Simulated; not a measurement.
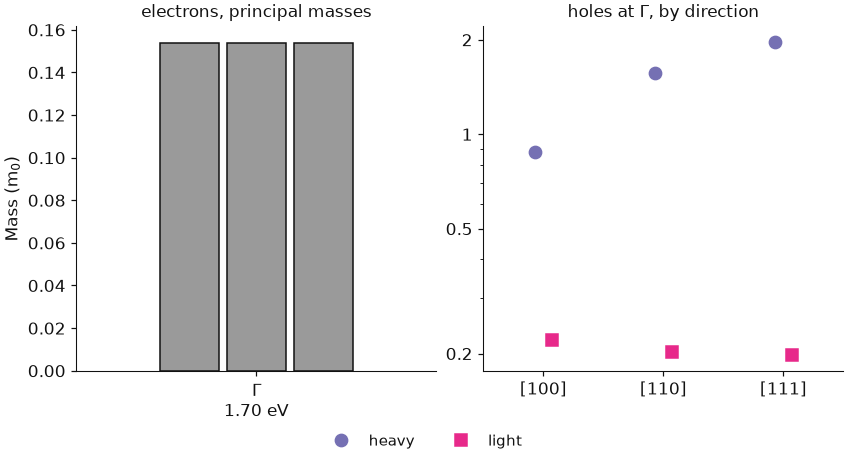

Effective masses at the band extrema of zincblende GaN, space group F-43m (No. 216), 2 atoms in the primitive cell, in a cell relaxed beforehand (cubic a = 4.498 Å), in units of the free-electron mass, from finite differences of the levels. Left, the three principal masses of each conduction valley, with its energy above the valence top; right, the masses of the bands that meet at the valence top. Each mass comes from the mean inverse mass of a pair of spin states, which spin-orbit coupling splits away from the extremum where the crystal has no centre of inversion.

Method: PBEsol, built-in PAW set, spin-orbit coupling, no magnetisation, 8×8×8 k mesh, 420 eV cutoff.

What are the masses of the lowest valley?

It lies at Γ, 1.70 eV above the valence top, and is isotropic with m* = 0.154.

How do the hole masses depend on direction?

Along [100] 0.879 and 0.221; along [110] 1.56 and 0.202; along [111] 1.97 and 0.198. In the Luttinger form that is γ1 = 2.83, γ2 = 0.84 and γ3 = 1.14.

Not shown: a further valence band at Γ, 0.012 eV under the top.

The PAW data sets were made with another functional. LDA, GGA and most meta-GGA functionals understate gaps. The usual form of GaN is wurtzite. An understated gap makes light masses too light.

Time and hardware: the run behind this (2 atoms in its input) took 8 s (wall time) on one thread of Arm Neoverse V2, with a peak memory of 0.28 GiB. Launch command: `dft run input.yaml --threads 1 --pin off --max-ram 3072MiB --backend cpu --events-out ev --progress --plain --runs-dir out`. The host was shared with other jobs. The program was a development build.
